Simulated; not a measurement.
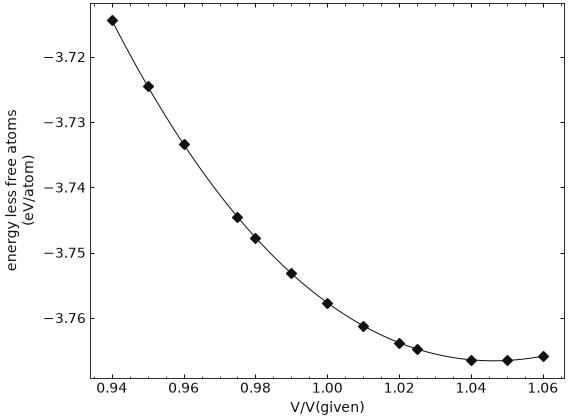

The figure shows the energy less free atoms against V/V(given) for SnTe, space group Fm-3m (No. 225).

Starting cell:
```cif
data_structure
_symmetry_space_group_name_H-M 'P 1'
_symmetry_Int_Tables_number 1
_cell_length_a 4.4640
_cell_length_b 4.4640
_cell_length_c 4.4640
_cell_angle_alpha 60.000
_cell_angle_beta 60.000
_cell_angle_gamma 60.000
_cell_volume 62.90
loop_
_atom_site_label
_atom_site_type_symbol
_atom_site_fract_x
_atom_site_fract_y
_atom_site_fract_z
_atom_site_occupancy
Sn1 Sn 0.00000 0.00000 0.00000 1
Te1 Te 0.50000 0.50000 0.50000 1
```

Calculation: periodic Kohn-Sham DFT of a crystal at fixed atoms, scaled to the stated factor times the given cell, energy less spherical unpolarised free atoms. Level: PBE.

- method: all-electron LAPW
- relativity: scalar
- k mesh: 11×11×11
- occupations: Fermi–Dirac
- smearing width: 0.08 eV
- basis error target: 0.25 (meV/atom)
- nucleus: Gaussian

V(given) is 31.45 Å³/atom.

This calculation gives: equilibrium volume 32.91 Å³/atom and bulk modulus 41.0 GPa.

Now Te is replaced by Se on all its sites, which gives SnSe in the same structure. The second calculation uses k mesh 9×9×9 and smearing width 0.02 eV. Predict the effect.

The equilibrium volume falls from 32.91 to 27.83 Å³/atom (−15 %) and the bulk modulus rises from 41.0 to 48.3 GPa (+18 %).

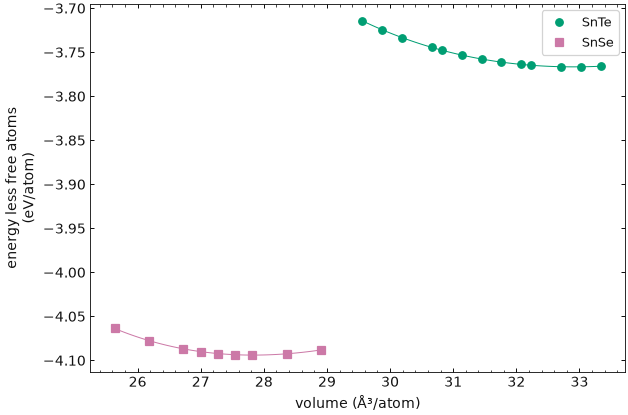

The two results together.

For SnTe, limits of the calculation: no spin-orbit coupling on heavy atoms; small gap, it may come from the mesh.

For SnSe, limits of the calculation: small gap, it may come from the mesh.

V0 and the bulk modulus come from third-order Birch–Murnaghan fits.

Cost: 22 timed runs behind this (inputs of 2 atoms) took 7.3 to 43 s of wall time each (median 19 s), on one thread of Arm Neoverse V1 or Intel Xeon Platinum 8488C (Sapphire Rapids). Launch command: `dft run input.yaml --threads 1 --pin off --max-ram 3072MiB --backend cpu --events-out ev --progress --plain --runs-dir out`. The hosts were shared, so the times are rough. The program was a development build.
